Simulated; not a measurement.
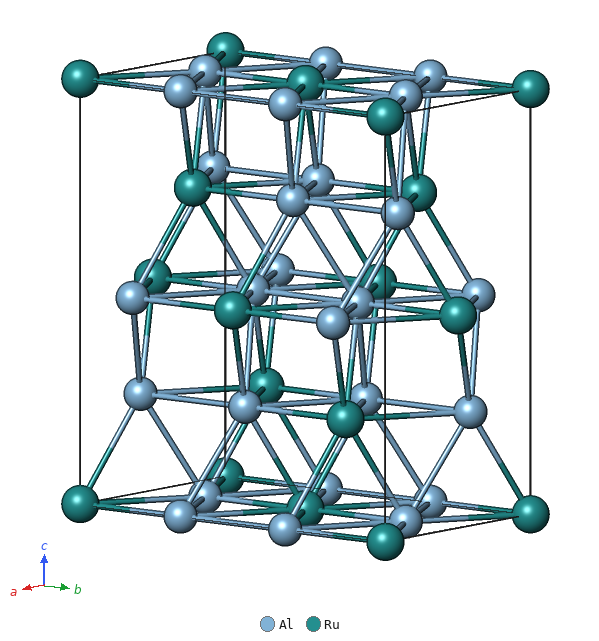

View from a general direction, drawn as a ball-and-stick model. The conventional unit cell is outlined; an atom on or near a face, edge or corner is repeated at each equivalent position.

Al2Ru, space group Fddd (No. 70), a = 4.75 Å, b = 8.07 Å, c = 8.85 Å, α = 90.00°, β = 90.00°, γ = 90.00°.

Method used: unnamed code, DFT r2SCAN, scalar-relativistic, plane waves, PAW. It ran with plane-wave cutoff 500 eV, k-points about 0.17 Å⁻¹ apart, Gaussian smearing of 0.01 eV, no spin polarisation.

Metal or not?

Answer. A semiconductor at this level, with a gap of 0.16 eV on the k-mesh (the true edges may lie between mesh points, so the gap can be somewhat smaller).

Origin of the cell: a structure listed in the Materials Project. It was relaxed at fixed volume with the program, DFT r2SCAN, scalar-relativistic, plane waves, PAW.

At this level of theory the cell isn't at rest (stretched, at -5 GPa), so its distances can differ from those at equilibrium, the more so the softer the solid.

The r2SCAN fixed-volume relaxation behind this (6 atoms in its input) took 92 s of wall time on one thread of Intel Xeon 6975P-C (Granite Rapids), with a peak memory of 0.96 GiB. The host was shared, so the time is rough. The program was a development build.
